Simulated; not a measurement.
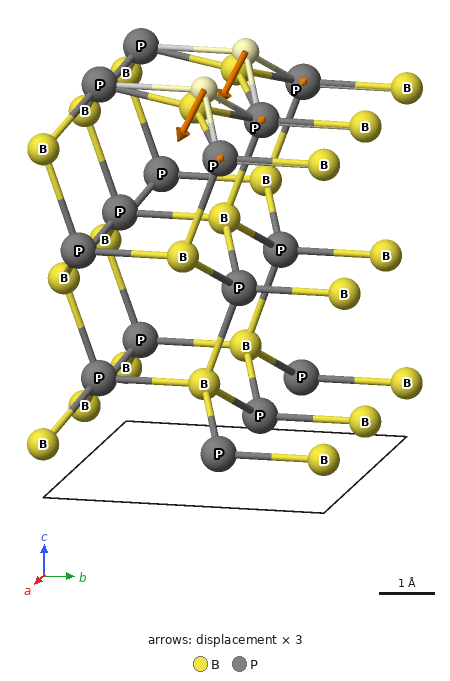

This is a constrained relaxation of a slab of composition BP (cut from the P6_3mc phase). The starting structure is drawn faded, the final one solid; orange arrows show the displacements, 3 times their true length.

A ball-and-stick model of the 2 × 1 repeat of the cell, outlined in the plane, without the vacuum, seen slightly off an axis.

Case: clean slab, lower half held. The slab is the (1 0 0) face of BP. 6 atoms are held fixed.

Level of theory: DFT PBEsol, scalar-relativistic, plane waves, PAW.

The input:
```yaml
crystal:
  lattice:
    - [3.1792999974, 0.0, 0.0]
    - [0.0, 5.2744374104, 0.0]
    - [0.0, 0.0, 23.4244939827]
  atoms:
    - { symbol: B, position: [0.0, 0.9995477486, 0.3628680306] }
    - { symbol: P, position: [0.0, 0.6254522514, 0.3628680306] }
    - { symbol: B, position: [0.5, 0.4995477486, 0.4020485933] }
    - { symbol: P, position: [0.5, 0.1254522514, 0.4020485933] }
    - { symbol: B, position: [0.5, 0.9995477486, 0.4804097187] }
    - { symbol: P, position: [0.5, 0.6254522514, 0.4804097187] }
    - { symbol: B, position: [0.0, 0.4995477486, 0.5195902813] }
    - { symbol: P, position: [0.0, 0.1254522514, 0.5195902813] }
    - { symbol: B, position: [0.0, 0.9995477486, 0.5979514067] }
    - { symbol: P, position: [0.0, 0.6254522514, 0.5979514067] }
    - { symbol: B, position: [0.5, 0.4995477486, 0.6371319694] }
    - { symbol: P, position: [0.5, 0.1254522514, 0.6371319694] }
basis:
  ecutwfc: 420
kpoints:
  mp_grid: { grid: [8, 5, 1] }
hamiltonian:
  xc: pbesol
scf:
  occupations: { method: gaussian, width: 0.05 }
output:
  forces: true
  eigenvalues: true
  write_density: true
  write_potential: true
  elf: true
  volumetric_format: npy
relax:
  adjacent_minimum: "off"
  f_tol: 0.03
  max_steps: 70
  constraints: [{ sites: [0, 1, 2, 3, 4, 5] }]
efield:
  axis: 3
  dipole_correction: true
  ramp_width: 0.04
```

Run as
```bash
dft run input.yaml --threads 1 --pin off --max-ram 2560MiB --backend cpu --events-out ev --progress --plain --runs-dir out
```

Which element moves most?

Answer. Boron: up to 0.38 Å, against 0.05 Å for phosphorus.

What happened in the run?

Answer. After 4 geometry steps the energy has fallen by 0.614 eV per cell of the calculation. Largest force component left free by the constraints: 2.3 eV/Å at the start, 0.015 eV/Å at the end. The atom that moves furthest is B11 (0.38 Å at 27° to the normal (−c side)). By element the largest moves are B 0.38 Å, P 0.05 Å. The lattice vectors keep their values. Some distances before and after: B11–P12 1.973 → 1.825 Å, P10–B11 1.952 → 1.889 Å, B7–P10 1.952 → 2.008 Å, B9–P10 1.973 → 1.947 Å. Bond angles that change, for instance: B7–P10–B11 109.1° → 96.3°, P10–B11–P12 109.9° → 120.1°, B9–P10–B11 109.9° → 117.3°.

Cost: a run of the PBEsol relaxation behind this (12 atoms in its input) took 53 s of wall time on one thread of Intel Xeon 6975P-C (Granite Rapids), with a peak memory of 0.62 GiB. The host was shared, and the program was a development build.
